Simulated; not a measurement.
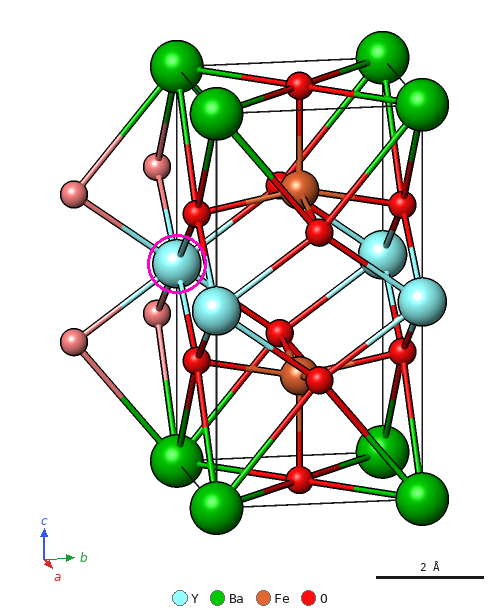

Shown here is a ball-and-stick view of the crystal, taken slightly off an axis. The wireframe shows the unit cell. The neighbours of the ringed atom that lie outside the box are added in fainter colours.

Edges and angles: a = 3.943 Å, b = 3.923 Å, c = 7.583 Å, α = 90.00°, β = 90.00°, γ = 90.00°.

Work out the formula from the picture.

BaYFe2O5. The cell holds 1 Ba, 1 Y, 2 Fe, 5 O, counting shared atoms by their share.

Look at the ringed atom: what is it and what does it bond to?

It is the only yttrium atom in the cell, bonded to eight O in a cubic arrangement at about 2.4 Å.

To which atoms is each Fe bonded?

Five O in a distorted square pyramidal arrangement at about 2.0 Å.

Is the bonded network molecular, chain-like, layered or three-dimensional?

The bonds build a three-dimensional framework.

The geometry is that of a structure as deposited in the Crystallography Open Database, scaled to 100.7 % of the listed volume, without relaxation. A calculation with the program used it as input.

Run time: the run behind this (9 atoms in its input) took 2 min on 2 threads (processor not recorded). The program was a development build.
